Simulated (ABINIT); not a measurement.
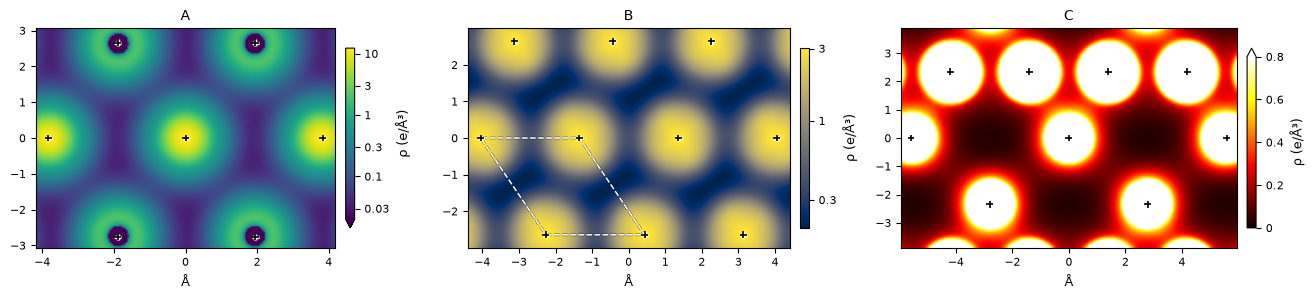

The valence charge density (pseudo) of 3 systems, each on a plane through atoms (crosses mark nuclei in the plane).

The calculation used Kohn-Sham DFT of a periodic cell, PBE, JTH PAW PBE v2.0 (ABINIT).

System 1: Pt, the (011̄) plane of the conventional cell. Space group P-1; a cell that goes back to a database of computed crystals (as listed there, or changed since), not necessarily the ambient phase.

System 2: TlCl, the (011̄) plane of the standardised cell. Space group P1.

```yaml
crystal:
  lattice:
    - [3.83400, 0.00000, 0.00000]
    - [0.00000, 3.83400, 0.00000]
    - [0.00000, 0.00000, 3.83400]
  atoms:
    - { symbol: Tl, position: [0.98993, 0.00000, 0.01465] }
    - { symbol: Cl, position: [0.49742, 0.49850, 0.49637] }
```

System 3: SbPd, the (110) plane of the conventional cell. Space group P6₃/mmc; computed pressure about 6 GPa in this cell.

```yaml
crystal:
  lattice:
    - [4.07530, 0.00000, 0.00000]
    - [-2.03765, 3.52931, 0.00000]
    - [0.00000, 0.00000, 5.59100]
  atoms:
    - { symbol: Sb, position: [0.66667, 0.33333, 0.75000] }
    - { symbol: Sb, position: [0.33333, 0.66667, 0.25000] }
    - { symbol: Pd, position: [0.00000, 0.00000, 0.50000] }
    - { symbol: Pd, position: [0.00000, 0.00000, 0.00000] }
```

Question: Match each panel to its system.

Answer: Panel A is system 2, TlCl: the plane holds Tl and Cl. Tl–Cl (3.26 Å): ρ is about 0.11 e/Å³ halfway. Panel B is system 1, Pt: the plane holds Pt. Pt–Pt (2.70 Å): the density is about 0.41 e/Å³ at the midpoint. Panel C is system 3, SbPd: the plane holds Sb and Pd. Sb–Pd (2.74 Å): ρ at the midpoint is about 0.36 e/Å³.

Cost: 3 timed runs behind this (PBE single point) took 2.5 to 5.5 min of wall time each, on one thread of Arm Neoverse N1 or Arm Neoverse V1. Launch command: `abinit run.abi > log 2>&1`. The hosts were shared with other jobs.
